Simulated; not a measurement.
AlP: several calculations on one system

**1. Relaxation**

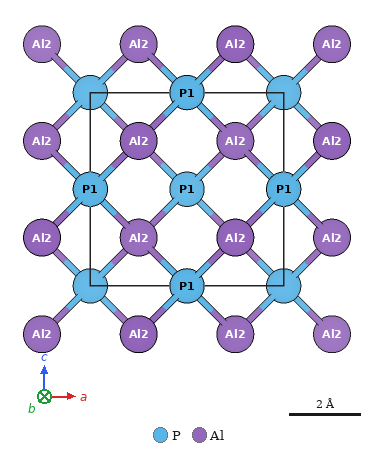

Starting structure of crystalline AlP (set up in F-43m). The picture is a ball-and-stick view of the conventional cell (4 times the calculation's cell), seen along the b axis. Lengths and directions refer to the drawn axes.

Computed with DFT PBE, scalar-relativistic, plane waves, PAW.

The input:
```yaml
crystal:
  lattice:
    - [0.0, -2.7255, -2.7255]
    - [2.7255, 0.0, -2.7255]
    - [2.7255, -2.7255, 0.0]
  atoms:
    - { symbol: P, position: [0.5, 0.5, 0.5] }
    - { symbol: Al, position: [0.75, 0.75, 0.75] }
basis:
  ecutwfc: 420
kpoints:
  mp_grid: { grid: [8, 8, 8] }
hamiltonian:
  xc: pbe
scf:
  occupations: { method: gaussian, width: 0.02 }
output:
  forces: true
  stress: true
  eigenvalues: true
  write_density: true
  write_potential: true
  elf: true
  volumetric_format: npy
relax:
  adjacent_minimum: "off"
  f_tol: 0.005
  max_steps: 80
  cell: { stress_tol: 0.05 }
```

Launched with:
```bash
dft run input.yaml --threads 1 --pin off --max-ram 2560MiB --backend cpu --events-out ev --progress --plain --runs-dir out
```

**Predict the outcome.**

The atoms keep their places relative to the cell (all moves are under 0.005 Å). Cell: a = b = c 5.451 → 5.507 Å (+1.0 %). Volume +3.1 %. Near-neighbour distances that change, for instance: P1–Al2 2.360 → 2.385 Å. The space group stays F-43m (No. 216). After 2 accepted moves (3 points after the start) the energy has fallen by 5.3 meV per atom. All forces vanish by symmetry, so only the cell relaxes. Pressure: 2.74 GPa at the start and 0.04 GPa at the end. At 1 point the geometry stayed and the basis and grid were re-selected for the new cell (energy shift of 0.1 meV per atom at most each time). Cost: 2.2 s on 1 thread of AMD EPYC 9R45 96-Core Processor (Zen 5), with other jobs on the host, peak memory 0.37 GiB.

Step by step:

| step | E − E(0), meV/atom | pressure, GPa | volume, Å³/atom | note |
| --- | --- | --- | --- | --- |
| 0 | 0.00 | 2.74 | 20.246 |  |
| 1 | -4.85 | 0.69 | 20.713 |  |
| 2 | -5.18 | 0.03 | 20.874 |  |
| 3 | -5.33 | 0.04 | 20.874 | same geometry, new basis |

After the run, drawn alike:

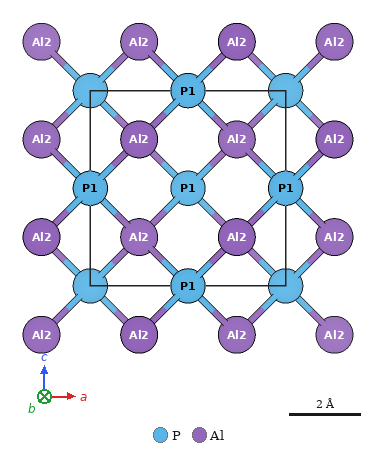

**2. Relaxation**

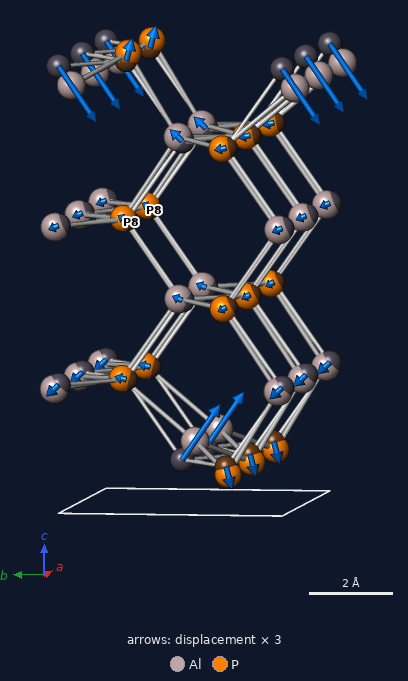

This is a relaxation of a slab of composition AlP (cut from the F-43m phase). The starting structure is drawn faded, the final one solid; blue arrows show the displacements, 3 times their true length.

A ball-and-stick model of the 2 × 1 repeat of the cell, outlined in the plane, without the vacuum, seen from a free direction.

Case: (1 1 0) slab, atoms relaxed. The slab is the (1 1 0) face of AlP.

Theory: DFT PBE, scalar-relativistic, plane waves, PAW.

Input file:
```yaml
crystal:
  lattice:
    - [3.8938964361, 0.0, 0.0]
    - [0.0, 5.5068011504, 0.0]
    - [0.0, 0.0, 24.7347410903]
  atoms:
    - { symbol: Al, position: [0.5, 0.5, 0.303217243] }
    - { symbol: P, position: [0.0, 0.25, 0.303217243] }
    - { symbol: Al, position: [0.0, 0.0, 0.3819303458] }
    - { symbol: P, position: [0.5, 0.75, 0.3819303458] }
    - { symbol: Al, position: [0.5, 0.5, 0.4606434486] }
    - { symbol: P, position: [0.0, 0.25, 0.4606434486] }
    - { symbol: Al, position: [0.0, 0.0, 0.5393565514] }
    - { symbol: P, position: [0.5, 0.75, 0.5393565514] }
    - { symbol: Al, position: [0.5, 0.5, 0.6180696542] }
    - { symbol: P, position: [0.0, 0.25, 0.6180696542] }
    - { symbol: Al, position: [0.0, 0.0, 0.696782757] }
    - { symbol: P, position: [0.5, 0.75, 0.696782757] }
basis:
  ecutwfc: 420
kpoints:
  mp_grid: { grid: [7, 5, 1] }
hamiltonian:
  xc: pbe
scf:
  occupations: { method: gaussian, width: 0.05 }
output:
  forces: true
  eigenvalues: true
  write_density: true
  write_potential: true
  elf: true
  volumetric_format: npy
relax:
  adjacent_minimum: "off"
  f_tol: 0.02
  max_steps: 60
efield:
  axis: 3
  dipole_correction: true
  ramp_width: 0.04
```

Run as
```bash
dft run input.yaml --threads 1 --pin off --max-ram 2560MiB --backend cpu --events-out ev --progress --plain --runs-dir out
```

### Atoms of which element are displaced furthest, and by how much?

Aluminium: up to 0.56 Å, against 0.19 Å for phosphorus.

### Describe the change and its energy.

The largest moves relative to the layer's centre, 0.56 Å, are those of Al1 and Al11. Al1 goes at 34° to the normal (+c side). By element the largest moves are Al 0.56 Å, P 0.19 Å. The cell doesn't change. Some distances before and after: Al11–P12 2.385 → 2.332 Å, Al1–P4 2.385 → 2.345 Å, Al3–P6 2.385 → 2.415 Å, Al5–P8 2.385 → 2.378 Å. Bond angles that change, for instance: Al1–P2–Al3 109.5° → 90.4°, Al1–P4–Al5 109.5° → 94.7°, P2–Al1–P4 109.5° → 122.9°. After 5 geometry steps the energy has fallen by 1.379 eV per cell of the calculation. The largest force component goes from 1.5 to 0.004 eV/Å.

**3. A change**

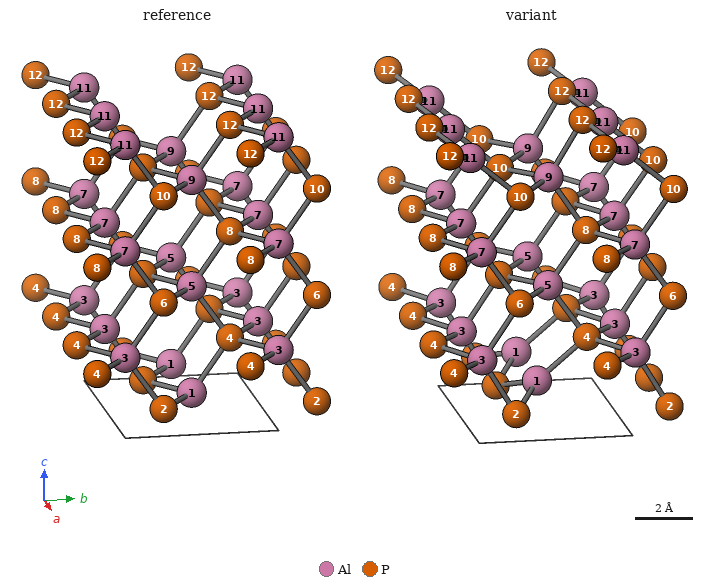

Left: a (1 1 0) slab of AlP as cut from the relaxed bulk. Right: the same structure after one change, at the same scale. The picture is a ball-and-stick view of the 2 × 1 repeat of the cell, outlined in the plane, without the vacuum, seen slightly off an axis.

Method: DFT PBE, scalar-relativistic, plane waves, PAW. Set-up: plane-wave cutoff 420 eV; occupations gaussian; no spin polarisation. The k-mesh is chosen for each cell (8×8×8, 7×5×1). Smearing widths differ between the runs.

The atoms of the slab are relaxed at the bulk's in-plane cell.

Question: How do the computed properties respond?

Answer: The surface energy (mean of the two faces) falls from 1.41 to 0.89 J/m². The top spacing, between the AlP and AlP planes, goes from 1.95 to 1.77 Å (−8.9 %), the bottom one (AlP to AlP) from 1.95 to 1.77 Å (−8.9 %). The top plane rumples by 0.65 Å. The cell doesn't change. The largest moves relative to the layer's centre, 0.56 Å, are those of Al1 and Al11. Al1 goes at 34° to the normal (+c side). Largest moves by element: Al 0.56 Å, P 0.19 Å. Among the bonded contacts that change: Al–P 2.385 → 2.332 to 2.415 Å.
